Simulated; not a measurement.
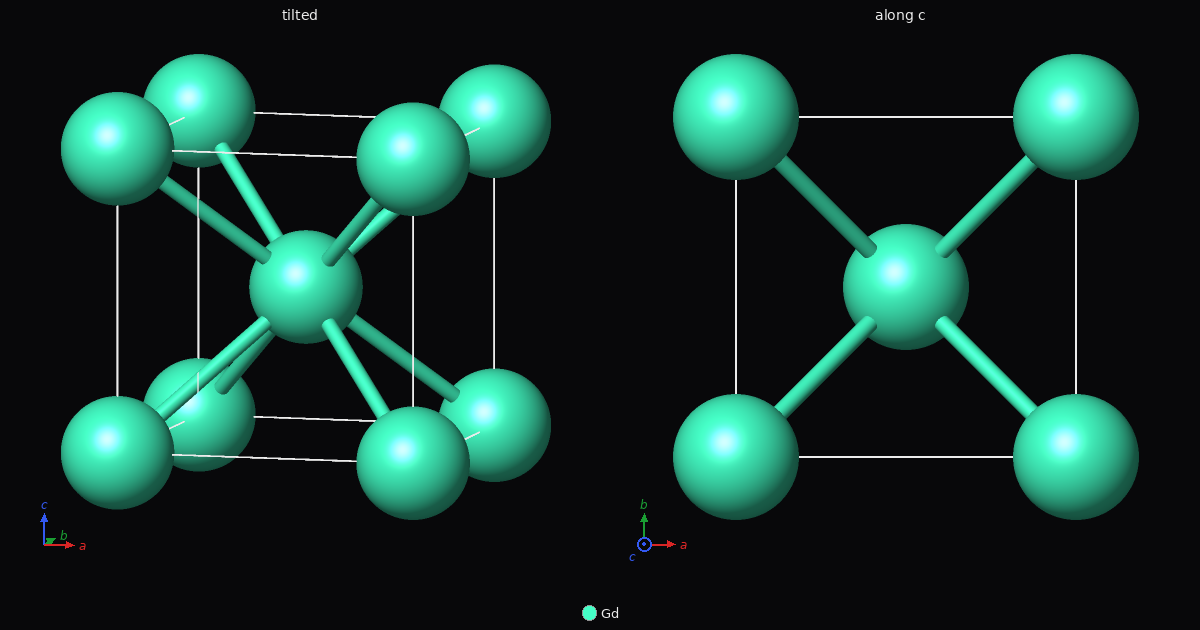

Figure: ball-and-stick view slightly off an axis and along the c axis. The edges of the conventional unit cell are marked.

Determine the atoms per cell.

2 (gadolinium), counting shared atoms by their share.

What kind of lattice is this?

Body-centred cubic.

Name the space group.

Im-3m (No. 229), with Gd on 2a.

Which prototype does it follow?

Body-centred cubic (W type).

Describe the bonded network.

The bonds build a three-dimensional framework.

The model was built from a structure as deposited in the Crystallography Open Database. The cell was then strained or its atoms displaced on purpose. An electronic-structure calculation with the program was run on it.

Time and hardware: the run behind this took 1.5 s of wall time on one thread of Intel Xeon Platinum 8375C (Ice Lake), with a peak memory of 0.38 GiB. The host was shared, so the time is rough. The program was a development build.
